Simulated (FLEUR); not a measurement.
## Energy of BaF2 along an even scaling of the cell

System: BaF2 (Fm-3m, 3 atoms in the cell).
Method: Kohn-Sham DFT of a periodic cell, LDA, all-electron, no spin polarisation (FLEUR MaX-R8.1 (later development tree)).

The 5 runs differ only in the geometry, by an even scaling of the cell at fixed fractional positions. The structure derives from an entry of the Crystallography Open Database.

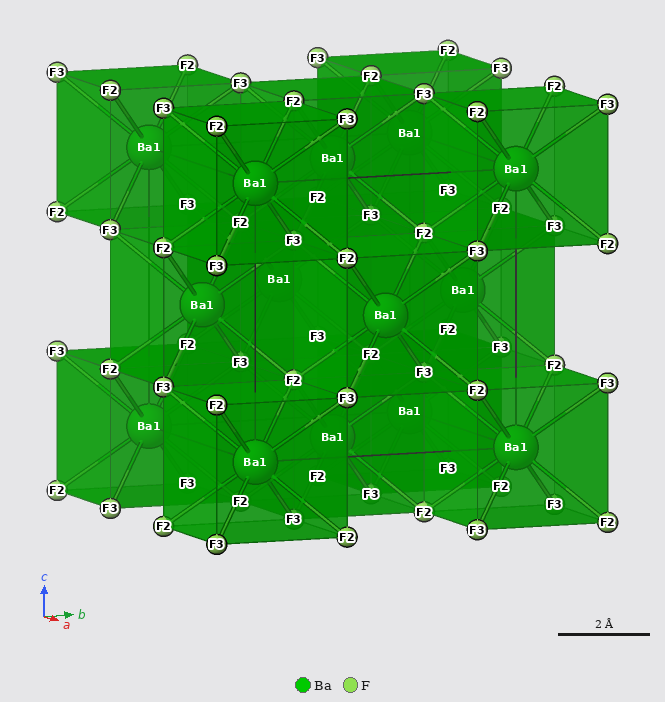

Figure 1. The structure of run 3 (polyhedral view of the cell 4 times as large as that of the calculation, set on its symmetry axes, seen slightly off an axis; polyhedra are completed across the faces of the cell; atoms are numbered from 1 in the order of the input).

**Input of run 3**
```
<?xml version="1.0" encoding="UTF-8" standalone="no"?>
<fleurInput fleurInputVersion="0.39">
   <comment>
      BaF2                                                                                                
   </comment>
   <calculationSetup>
      <cutoffs Kmax="4.1" Gmax="12.7" GmaxXC="12.7" numbands="0"/>
      <scfLoop itmax="60" minDistance="0.00001" maxIterBroyd="15" imix="Anderson" alpha="0.05" precondParam="0.0" spinf="2.0" sdNocoIR="T"/>
      <coreElectrons ctail="T" frcor="F" kcrel="0" coretail_lmax="0"/>
      <xcFunctional name="vwn" relativisticCorrections="F"/>
      <magnetism jspins="1"/>
      <soc l_soc="F" theta="0.0" phi="0.0" spav="F"/>
      <expertModes spex="0" secvar="F"/>
      <geometryOptimization l_f="F" forcealpha="1.0" forcemix="BFGS" epsdisp="0.00001" epsforce="0.00001"/>
      <ldaU l_linMix="F" mixParam="0.05" spinf="1.0"/>
   </calculationSetup>
   <cell>
      <bzIntegration valenceElectrons="34.0" mode="hist" fermiSmearingEnergy="0.00183747">
         <kPointListSelection listName="default-1"/>
         <!-- k-points included here -->
         <xi:include xmlns:xi="http://www.w3.org/2001/XInclude" href="kpts.xml"> </xi:include>
      </bzIntegration>
      <!-- symmetry operations included here -->
      <xi:include xmlns:xi="http://www.w3.org/2001/XInclude" href="sym.xml"> </xi:include>
      <bulkLattice scale="1.0000000000">
         <bravaisMatrix>
            <row-1>    0.0000000000000000     5.8582454725662299     5.8582454725662299</row-1>
            <row-2>    5.8582454725662299     0.0000000000000000     5.8582454725662299</row-2>
            <row-3>    5.8582454725662299     5.8582454725662299     0.0000000000000000</row-3>
         </bravaisMatrix>
      </bulkLattice>
   </cell>
   <atomSpecies>
      <species name="Barium (Ba)" element="Ba" atomicNumber="56">
         <mtSphere radius="2.51" gridPoints="857" logIncrement="0.015"/>
         <atomicCutoffs lmax="10" lnonsphr="8"/>
         <electronConfig flipSpins="F">
            <coreConfig>(1s1/2) (2s1/2) (2p1/2) (2p3/2) (3s1/2) (3p1/2) (3p3/2) (4s1/2) (3d3/2) (3d5/2) (4p1/2) (4p3/2)</coreConfig>
            <valenceConfig>(5s1/2) (4d3/2) (4d5/2) (5p1/2) (5p3/2) (6s1/2)</valenceConfig>
         </electronConfig>
         <energyParameters s="6" p="5" d="4" f="4"/>
         <lo type="SCLO" l="0" n="5" eDeriv="0"/>
         <lo type="HELO" l="1" n="6" eDeriv="0"/>
         <lo type="HELO" l="1" n="6" eDeriv="1"/>
         <lo type="HELO" l="2" n="5" eDeriv="0"/>
         <lo type="HELO" l="2" n="5" eDeriv="1"/>
         <lo type="SCLO" l="3" n="4" eDeriv="2"/>
      </species>
      <species name="Fluorine (F)" element="F" atomicNumber="9">
         <mtSphere radius="2.04" gridPoints="697" logIncrement="0.016"/>
         <atomicCutoffs lmax="8" lnonsphr="6"/>
         <electronConfig flipSpins="F">
            <coreConfig>(1s1/2)</coreConfig>
            <valenceConfig>(2s1/2) (2p1/2) (2p3/2)</valenceConfig>
            <stateOccupation state="(2p1/2)" spinUp="0.833333" spinDown="0.833333"/>
            <stateOccupation state="(2p3/2)" spinUp="1.666667" spinDown="1.666667"/>
         </electronConfig>
         <energyParameters s="2" p="2" d="3" f="4"/>
         <lo type="SCLO" l="0" n="2" eDeriv="2"/>
         <lo type="SCLO" l="1" n="2" eDeriv="2"/>
         <lo type="SCLO" l="2" n="3" eDeriv="2"/>
      </species>
   </atomSpecies>
   <atomGroups>
      <atomGroup species="Barium (Ba)">
         <relPos label="                   1">.0000000000 .0000000000 .0000000000</relPos>
         <force calculate="T" relaxXYZ="TTT"/>
      </atomGroup>
      <atomGroup species="Fluorine (F)">
         <relPos label="                   2">-1.000/4.000 -1.000/4.000 -1.000/4.000</relPos>
         <relPos label="                   3">1.000/4.000 1.000/4.000 1.000/4.000</relPos>
         <force calculate="T" relaxXYZ="TTT"/>
      </atomGroup>
   </atomGroups>
   <output dos="F" band="F" slice="F">
      <checks vchk="F" cdinf="F"/>
      <bandDOS minEnergy="-.5*Htr" maxEnergy="0.5*Htr" sigma="0.015" storeEVData="T"/>
      <vacuumDOS vacdos="F" integ="F" star="F" nstars="0" locx1="0.0" locy1="0.0" locx2="0.0" locy2="0.0" nstm="0" tworkf="0.0"/>
      <unfoldingBand unfoldBand="F" supercellX="1" supercellY="1" supercellZ="1"/>
      <plotting iplot="0" polar="F">
         <plot TwoD="T" vec1="  1.0  0.0  0.0" vec2="  0.0  1.0  0.0" vec3="  0.0  0.0  1.0" zero="  0.0  0.0  0.0" file="plot"/>
      </plotting>
      <chargeDensitySlicing numkpt="0" minEigenval="0.0" maxEigenval="0.0" nnne="0" pallst="F"/>
      <specialOutput eonly="F"/>
      <moessbauerParams electricFieldGradient="T" isomerShift="T" coreHyperfine="T" valenceHyperfine="T"/>
      <magneticCircularDichroism mcd="F" energyLo="-10.0" energyUp="0.0"/>
   </output>
  <!-- We include the file relax.xml here to enable relaxations (see documentation) -->
  <xi:include xmlns:xi="http://www.w3.org/2001/XInclude" href="relax.xml"> <xi:fallback/> </xi:include>
</fleurInput>
```

Command:
```bash
inpgen -f crystal.txt -profile fastHighL; fleur_MPI
```

Run 2 has the same physical settings and fractional positions; its lattice vectors (Å) are:
```
   0.000000    3.058152    3.058152
   3.058152    0.000000    3.058152
   3.058152    3.058152    0.000000
```

**Results, with one run withheld**

| run | volume per atom (Å³) | free energy per atom, from the lowest run given (meV) | gap on the mesh (eV) |
| --- | --- | --- | --- |
| 1 | 18.670 | 0.00 | 6.70 |
| 2 | 19.067 | ? | ? |
| 3 | 19.862 | 21.64 | 6.45 |
| 4 | 20.656 | 48.85 | 6.29 |
| 5 | 21.053 | 65.38 | 6.21 |

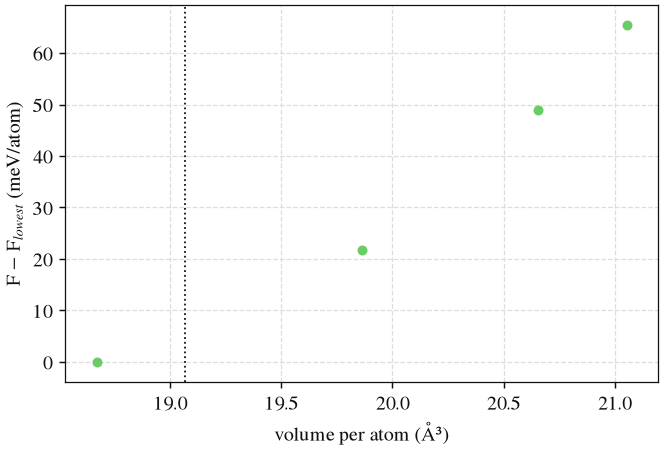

Figure 2. Free energy per atom of the runs given; the dotted line marks run 2.

Estimate the energy of run 2 from the others.

A quadratic polynomial in V^(−2/3) (the Birch–Murnaghan form), fitted to the 4 runs given, misses them by at most 0.06 meV per atom. With x = V^(−2/3) − 0.13561 Å⁻², it reads F = 26.495 − 6845.1 x + 4.2533e+05 x² (meV per atom). At run 2 it gives 4.30 meV per atom, and the run itself gives 4.21. The fit has no minimum inside this range. The gap on the mesh goes, without turning, from 6.70 eV in run 1 to 6.21 eV in run 5; run 2 has 6.62 eV. These are gaps of this functional on this mesh, which can miss the band edges; they aren't the measured gap.

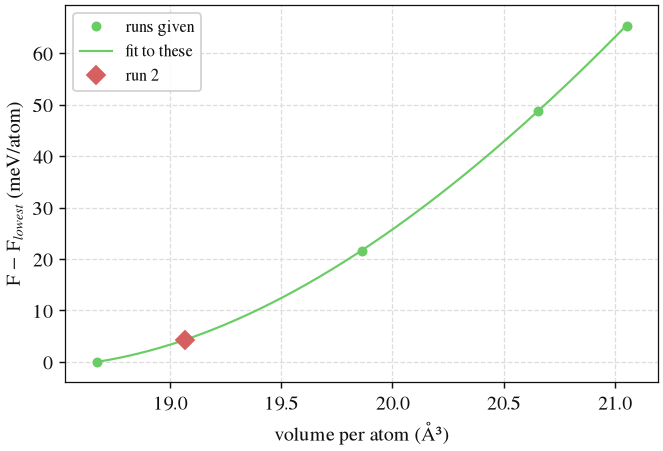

Figure 3. The fit and the withheld run.

**Output (run 2)**
```
Welcome to FLEUR        (www.flapw.de)
      MaX-Release 8.1          (www.max-centre.eu)

 ========== k-point set info ==========
 Selected k-point list: default-1
 k-point list type: mesh
 8 x 8 x 8
 Number of k points: 29

 ------------Calculation Setup---------------------------
 Number of MPI-tasks      :            1
 Number of PE/node        :            1
 Number of OMP-threads    :            1
 Most efficient MPI parallelization for:
           1          29
 Additional eigenvalue parallelization possible
 Number of basis functions:          590
 Approximate size of matrices (H+S) per k-point:         0.005 GB
 --------------------------------------------------------

 Iteration:     1   Distance:      14.48330525 me/bohr^3

 Iteration:     2   Distance:      12.25304336 me/bohr^3

 Iteration:     3   Distance:       4.23159782 me/bohr^3

 Iteration:     4   Distance:       5.71339229 me/bohr^3

 Iteration:     5   Distance:       0.94735294 me/bohr^3

 Iteration:     6   Distance:       0.49701625 me/bohr^3

 Iteration:     7   Distance:       0.18287426 me/bohr^3

 Iteration:     8   Distance:       0.01373707 me/bohr^3

 Iteration:     9   Distance:       0.02245696 me/bohr^3

 Iteration:    10   Distance:       0.00312622 me/bohr^3

 Iteration:    11   Distance:       0.00369848 me/bohr^3

 Iteration:    12   Distance:       0.00009619 me/bohr^3

 Iteration:    13   Distance:       0.00002430 me/bohr^3

 Iteration:    14   Distance:       0.00001099 me/bohr^3

 Iteration:    15   Distance:       0.00000073 me/bohr^3

 ********************************************************************
 Run finished successfully
 Stop message:
   all done
 ********************************************************************
```

Cost: 5 timed runs behind this (LDA equation of state; inputs of 3 atoms) took 39 to 46 s of wall time each (median 42 s), on one thread of Arm Neoverse V1. The hosts were shared with other jobs, which can slow a run.
